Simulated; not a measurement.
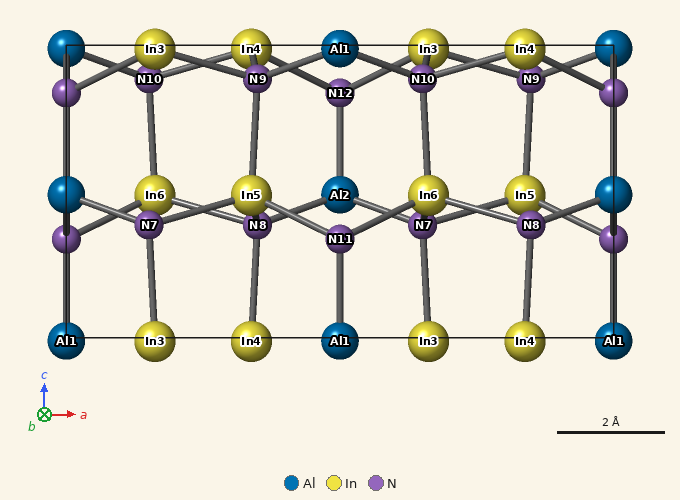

Figure 1. The structure (ball-and-stick view of the cell 2 times as large as that of the calculation, set on its symmetry axes, along the b axis; atoms are numbered from 1 in the order of the input). Near neighbours in the crystal (not all of them lie inside the picture): Al has 4 N at 1.90 to 1.92 Å; In has 4 N at 2.18 to 2.20 Å; N has 1 Al at 1.90 Å and 3 In at 2.18 to 2.20 Å; N has 2 Al at 1.91 to 1.92 Å and 2 In at 2.19 Å.

# Mending a single-point calculation on AlIn2N3

System: AlIn2N3 (12 atoms in the cell).
Method of run 1: DFT, PBE, plane waves, PAW, Ueff = 40 eV on In p, no spin polarisation.

The structure derives from a Materials Project entry. Some settings of this run were made unusual or wrong on purpose. Text and figures count atoms from 1; the logs count them from 0 in places.

**Input file, run 1**
```yaml
crystal:
  lattice:
    - [5.1481021059, -2.9628729689, 0.0]
    - [5.1481021059, 2.9628729689, 0.0]
    - [0.0, 0.0, 5.500038]
  atoms:
    - { symbol: Al, position: [0.341243, 0.658757, 0.989218] }
    - { symbol: Al, position: [0.658757, 0.341243, 0.489218] }
    - { symbol: In, position: [0.988295, 0.335413, 0.987121] }
    - { symbol: In, position: [0.664587, 0.011705, 0.987121] }
    - { symbol: In, position: [0.011705, 0.664587, 0.487121] }
    - { symbol: In, position: [0.335413, 0.988295, 0.487121] }
    - { symbol: "N", position: [0.968855, 0.332959, 0.385637] }
    - { symbol: "N", position: [0.667041, 0.031145, 0.385637] }
    - { symbol: "N", position: [0.031145, 0.667041, 0.885637] }
    - { symbol: "N", position: [0.332959, 0.968855, 0.885637] }
    - { symbol: "N", position: [0.368643, 0.631357, 0.337266] }
    - { symbol: "N", position: [0.631357, 0.368643, 0.837266] }
basis:
  ecutwfc: 420
kpoints:
  mp_grid: { grid: [6, 6, 6] }
hamiltonian:
  xc: pbe
  hubbard: { sites: [{ species: In, l: p, u_eff: 40.0 }] }
scf:
  occupations: { method: gaussian, width: 0.02 }
  max_iter: 80
output:
  forces: true
  eigenvalues: true
  stress: true
```

Launched with:
```bash
dft run input.yaml --threads 2 --pin off --max-ram 5120MiB --backend cpu --events-out ev --progress --plain --runs-dir out
```

Hardware: 2 threads of Intel Xeon (Granite Rapids), 176 GiB of memory available, shared host.

**Output, shortened to warnings, some set-up lines, iterations and results (run 1)**
```
Basis set: ecut = 420 eV, 3247 PW (Γ), exchange–correlation on 80×80×80 points (8 copies of the dense FFT grid, shifted against one another)
Symmetry: 4 space group operations
k-points: 52 of 216 (time reversal used)
Initial density: superposition of atomic densities (chi_scale 0.1, normalization cell, long waves of neutral atoms under a Hubbard term (reshape's long-wave potential 0.07 eV rms, cloud 2.13 Å wide))
[...]
SCF iter   1: F=—  HF=-25734.010374 eV  |F-HF|=—  |Δ(HF+E_count)|=         —  Δρ=1.50e-1  dr2=4.92e1  ethr=3.10e-3  ⟨swp⟩=7.7  Hψ=12489  notcnv=0  defer=14
SCF iter   2: F=—  HF=-25723.860504 eV  |F-HF|=—  |Δ(HF+E_count)|=    1.01e1  Δρ=4.68e-2  dr2=4.45e0  ethr=3.10e-3  ⟨swp⟩=4.0  Hψ=7427  notcnv=0  defer=408
SCF iter   3: F=—  HF=-25723.962181 eV  |F-HF|=—  |Δ(HF+E_count)|=   1.02e-1  Δρ=2.13e-2  dr2=1.04e0  ethr=3.10e-3  ⟨swp⟩=2.6  Hψ=5268  notcnv=0  defer=410
SCF iter   4: F=—  HF=-25724.090348 eV  |F-HF|=—  |Δ(HF+E_count)|=   1.28e-1  Δρ=7.35e-3  dr2=1.06e-1  ethr=1.18e-3  ⟨swp⟩=3.8  Hψ=5941  notcnv=0  defer=410
SCF iter   5: F=—  HF=-25724.102587 eV  |F-HF|=—  |Δ(HF+E_count)|=   1.22e-2  Δρ=4.53e-3  dr2=3.85e-2  ethr=1.21e-4  ⟨swp⟩=3.1  Hψ=5053  notcnv=0  defer=410
SCF iter   6: F=—  HF=-25724.109202 eV  |F-HF|=—  |Δ(HF+E_count)|=   6.61e-3  Δρ=1.77e-3  dr2=5.69e-3  ethr=4.38e-5  ⟨swp⟩=2.6  Hψ=3545  notcnv=0  defer=410
SCF iter   7: F=—  HF=-25724.112255 eV  |F-HF|=—  |Δ(HF+E_count)|=   3.05e-3  Δρ=4.36e-4  dr2=3.62e-4  ethr=6.47e-6  ⟨swp⟩=3.0  Hψ=5956  notcnv=0  defer=410
SCF iter   8: F=—  HF=-25724.112536 eV  |F-HF|=—  |Δ(HF+E_count)|=   2.81e-4  Δρ=6.63e-5  dr2=7.45e-6  ethr=4.11e-7  ⟨swp⟩=3.4  Hψ=5701  notcnv=0  defer=410
SCF iter   9: F=—  HF=-25724.112557 eV  |F-HF|=—  |Δ(HF+E_count)|=   2.08e-5  Δρ=7.33e-6  dr2=1.07e-7  ethr=8.47e-9  ⟨swp⟩=3.1  Hψ=5342  notcnv=0  defer=410
SCF iter  10: F=-25724.112557 eV  HF=-25724.112557 eV  |F-HF|=5.74e-9  |Δ(HF+E_count)|=   2.19e-7  Δρ=3.55e-6  dr2=1.85e-8  ethr=1.14e-10  ⟨swp⟩=17.8  Hψ=20875  notcnv=0
SCF 1 converged in 10 iterations: F = -25724.112557 eV  dr2 = 1.85e-8
SCF converged after 10 iterations
Free energy (F): -25724.112557 eV
Harris-Foulkes:  -25724.112557 eV  (|F-HF|=5.74e-9)
Internal energy: -25724.112356 eV  (E = F + TS)
E sigma→0 (E₀):  -25724.112457 eV
Entropy (-TS):   -0.000201 eV (-0.017 meV/atom)
Fermi energy:    10.798637 eV
--- Per-component energies (eV) ---
  E_band       = 90.504939
  E_kinetic    = 1865.502020
  E_local      = -5893.529752  (includes V_loc(G=0)·N_el)
  E_nonlocal   = 1791.601840
  E_hartree    = 2289.084532
  E_xc         = -1317.264791
  E_vxc        = -932.937270  (∫ρ·V_xc dr)
  E_hubbard    = 23.446200  (on-site DFT+U / exact-exchange correction)
  E_vhub       = 22.172269  (the Hubbard potential's part of the band-sum identity)
  E_paw        = -18325.131788  (= ΣΔE_a)
  E_vpaw       = -1340.478861  (= ΣTr[D̂ρ^β])
  E_aug_tail   = 0.000677  (compensation charges beyond the density's cutoff)
  E_ewald      = -6157.821293
  E_smearing   = -0.000201  (= −TS)
  E_closure    = -0.000000  (closes the sum)
  Σ components = -25724.112557   (vs F -25724.112557, Δ=0.00e0)
--- Forces (eV/Å), atoms counted from 1 ---
  atom   1  Al     0.00000000     0.15553655    -0.44438273
  atom   2  Al     0.00000000    -0.15553655    -0.44438273
  atom   3  In    -0.04536851     0.14820282    -0.00048647
  atom   4  In     0.04536851     0.14820282    -0.00048647
  atom   5  In     0.04536851    -0.14820282    -0.00048647
  atom   6  In    -0.04536851    -0.14820282    -0.00048647
  atom   7  N     -1.99960172     1.17899174     1.10891702
  atom   8  N      1.99960172     1.17899174     1.10891702
  atom   9  N      1.99960172    -1.17899174     1.10891702
  atom  10  N     -1.99960172    -1.17899174     1.10891702
  atom  11  N      0.00000000    -2.11536546    -1.77250182
  atom  12  N     -0.00000000     2.11536546    -1.77250182
  max |Σ_I F_I| component: 4.69e-5 eV/Å
--- Stress (GPa, compression-positive) ---
       32.104493      -0.000000      -0.000000
       -0.000000      31.094207       0.000000
       -0.000000       0.000000      28.396832
  P = ⅓ Tr σ = 30.5318 GPa (305.318 kbar)
Occupation matrices written to [file]
```

What went wrong, and how is the input to be mended?

Answer. The input was spoiled on purpose: an enormous or negative U (`hamiltonian.hubbard`). Such a U lies far outside the physical range. The run converged all the same; its numbers are those of the faulty input and shouldn't be used.

A run of the same system that converges differs from this input as follows (lines with − go, lines with + come):
```diff
-  hubbard: { sites: [{ species: In, l: p, u_eff: 40.0 }] }
-  max_iter: 80
+  populations: true
```

**Output, shortened to warnings, some set-up lines, iterations and results (run 2)**
```
Basis set: ecut = 420 eV, 3247 PW (Γ), exchange–correlation on 80×80×80 points (8 copies of the dense FFT grid, shifted against one another)
Symmetry: 4 space group operations
k-points: 52 of 216 (time reversal used)
Initial density: superposition of atomic densities (neutral atoms: chi_scale 0, normalization atom), corrected by the library's trained network
[...]
SCF iter   1: F=—  HF=-25774.804116 eV  |F-HF|=—  |Δ(HF+E_count)|=         —  Δρ=2.08e-3  dr2=9.20e-3  ethr=1.77e-3  ⟨swp⟩=6.6  Hψ=11628  notcnv=0  defer=49
SCF iter   2: F=—  HF=-25774.804287 eV  |F-HF|=—  |Δ(HF+E_count)|=   1.72e-4  Δρ=9.47e-4  dr2=1.85e-3  ethr=1.05e-5  ⟨swp⟩=2.2  Hψ=5949  notcnv=0  defer=243
SCF iter   3: F=—  HF=-25774.804272 eV  |F-HF|=—  |Δ(HF+E_count)|=   1.53e-5  Δρ=1.78e-4  dr2=5.99e-5  ethr=2.10e-6  ⟨swp⟩=2.0  Hψ=3577  notcnv=0  defer=243
SCF iter   4: F=—  HF=-25774.804270 eV  |F-HF|=—  |Δ(HF+E_count)|=   1.74e-6  Δρ=4.33e-5  dr2=2.84e-6  ethr=6.81e-8  ⟨swp⟩=2.6  Hψ=4548  notcnv=0  defer=243
SCF iter   5: F=—  HF=-25774.804270 eV  |F-HF|=—  |Δ(HF+E_count)|=   6.18e-8  Δρ=1.34e-5  dr2=2.19e-7  ethr=3.23e-9  ⟨swp⟩=2.0  Hψ=4909  notcnv=0  defer=243
SCF iter   6: F=-25774.804271 eV  HF=-25774.804271 eV  |F-HF|=8.24e-9  |Δ(HF+E_count)|=   1.87e-7  Δρ=3.21e-6  dr2=1.89e-8  ethr=1.14e-10  ⟨swp⟩=10.8  Hψ=12367  notcnv=0
SCF 1 converged in 6 iterations: F = -25774.804271 eV  dr2 = 1.89e-8
SCF converged after 6 iterations
Free energy (F): -25774.804271 eV
Harris-Foulkes:  -25774.804271 eV  (|F-HF|=8.24e-9)
Internal energy: -25774.804271 eV  (E = F + TS)
E sigma→0 (E₀):  -25774.804271 eV
Fermi energy:    9.014256 eV
--- Per-component energies (eV) ---
  E_band       = -3.229831
  E_kinetic    = 1805.987355
  E_local      = -5813.484064  (includes V_loc(G=0)·N_el)
  E_nonlocal   = 1769.852520
  E_hartree    = 2249.583387
  E_xc         = -1299.097315
  E_vxc        = -911.551352  (∫ρ·V_xc dr)
  E_paw        = -18329.825514  (= ΣΔE_a)
  E_vpaw       = -1353.206626  (= ΣTr[D̂ρ^β])
  E_aug_tail   = 0.000654  (compensation charges beyond the density's cutoff)
  E_ewald      = -6157.821293
  E_smearing   = -0.000000  (= −TS)
  E_closure    = 0.000000  (closes the sum)
  Σ components = -25774.804271   (vs F -25774.804271, Δ=0.00e0)
--- Forces (eV/Å), atoms counted from 1 ---
  atom   1  Al    -0.00000000    -0.00188158     0.00171177
  atom   2  Al     0.00000000     0.00188158     0.00171177
  atom   3  In     0.00082140    -0.00071025     0.00465372
  atom   4  In    -0.00082140    -0.00071025     0.00465372
  atom   5  In    -0.00082140     0.00071025     0.00465372
  atom   6  In     0.00082140     0.00071025     0.00465372
  atom   7  N      0.03401978    -0.02052532    -0.01758047
  atom   8  N     -0.03401978    -0.02052532    -0.01758047
  atom   9  N     -0.03401978     0.02052532    -0.01758047
  atom  10  N      0.03401978     0.02052532    -0.01758047
  atom  11  N     -0.00000000     0.03281900     0.02411424
  atom  12  N      0.00000000    -0.03281900     0.02411424
  max |Σ_I F_I| component: 5.50e-5 eV/Å
--- Stress (GPa, compression-positive) ---
       -0.157206      -0.000000       0.000000
       -0.000000      -0.167690       0.000000
        0.000000       0.000000      -0.113267
  P = ⅓ Tr σ = -0.1461 GPa (-1.461 kbar)
--- Löwdin populations: 12 sites ---
  site symbol       q [e]
     0     Al      1.9634
     1     Al      1.9634
     2     In     12.1022
     3     In     12.1022
     4     In     12.1022
     5     In     12.1022
     6      N      5.8838
     7      N      5.8838
     8      N      5.8838
     9      N      5.8838
    10      N      5.9210
    11      N      5.9210
  spilling = 0.003264 (of n_electrons = 88.000000)
```

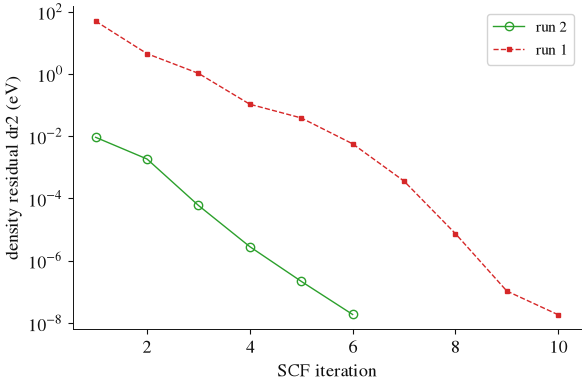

Figure 2. Convergence of the two runs: density residual dr2 against the SCF iteration. Run 2 takes 6 iterations in all, and run 1 takes 10.

**The two runs side by side**

| quantity | run 1 | run 2 |
| --- | --- | --- |
| outcome | converged | converged |
| free energy per atom (eV) | −2143.6760 | −2147.9004 |
| gap on the mesh (eV) | 0.00 | 0.88 |
| pressure (GPa) | 30.53 | −0.15 |
| largest force (eV/Å) | 2.760 | 0.043 |
| SCF iterations | 10 | 6 |
| irreducible k-points | 52 | 52 |
| plane waves at Γ | 3247 | 3247 |
| wall time (shared host) | 29 s | 15 s |

The total energies belong to different models, so their difference says nothing on which is more stable or more accurate. A gap of 0.88 eV opens on the mesh, where run 1 has none. The pressure goes from 30.53 to −0.15 GPa. The largest force goes from 2.760 to 0.043 eV/Å. The SCF takes 6 iterations against 10. On the same kind of shared host run 2 took about 0.53 times as long. The two runs start from different initial densities, which also moves the count.
